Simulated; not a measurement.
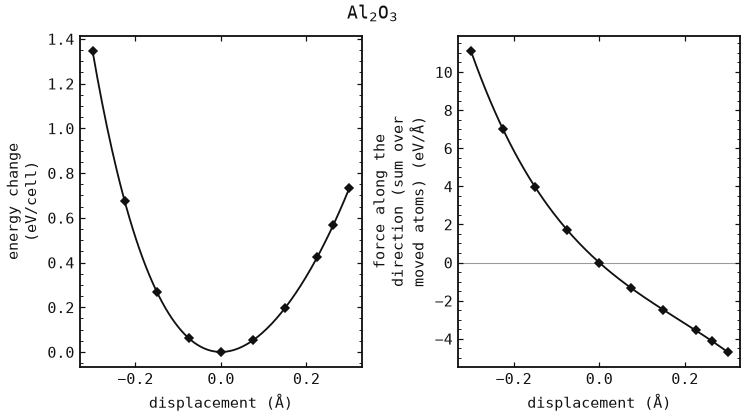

**Figure.** Energy change and force along the direction (sum over moved atoms) against displacement for Al₂O₃, space group P-6m2 (No. 187).

The energy rises on both sides of the starting structure, which is therefore the lowest of these points. The energy change is 1.35 eV/cell at displacement −0.3000 Å and 0.73 eV/cell at 0.3000 Å; the lowest computed point is at displacement 0.0000 Å (0.00 eV/cell), in a single well. The force along the direction (sum over moved atoms) falls from 11.1 eV/Å at displacement −0.3000 Å to −4.7 eV/Å at 0.3000 Å, and changes sign near 0.000 Å. The harmonic force constant k (E = k x²/2 near the start) is 20 eV/Å².

Calculation: one atom of a crystal moved along a line, all else fixed, by plane-wave density functional theory with PAW datasets, free energies less that of the undisturbed cell; scalar-relativistic. Level: PBEsol, no spin polarisation.

- wave cutoff: 420 eV
- k mesh: 12×12×4
- occupations: Gaussian
- smearing width: 0.05 eV
- k shift: (0, 0, 0) (mesh steps)
- start: relaxed
- moved atom: 1
- direction: (0, −0.7661, −0.6427) (Cartesian unit vector)

Structure:
```xyz
5
Lattice="2.8623 0.0000 0.0000 -1.4312 2.4788 0.0000 0.0000 0.0000 9.3196" Properties=species:S:1:pos:R:3 pbc="T T T"
Al    0.0000    0.0000    1.3864
Al    0.0000    0.0000    7.9332
O     0.0000    1.6526    2.0650
O     1.4312    0.8263    0.0000
O     0.0000    1.6526    7.2546
```

Time and hardware: 10 of the runs behind this (PBEsol single point; inputs of 5 atoms) took 6.4 to 25 s of wall time each (median 18 s), on one thread of Intel Xeon Platinum 8259CL (Skylake/Cascade Lake). Launch command: `dft run input.yaml --threads 1 --pin off --max-ram 2560MiB --backend cpu --events-out ev --progress --plain --runs-dir out`. The hosts were shared with other jobs. The program was a development build.
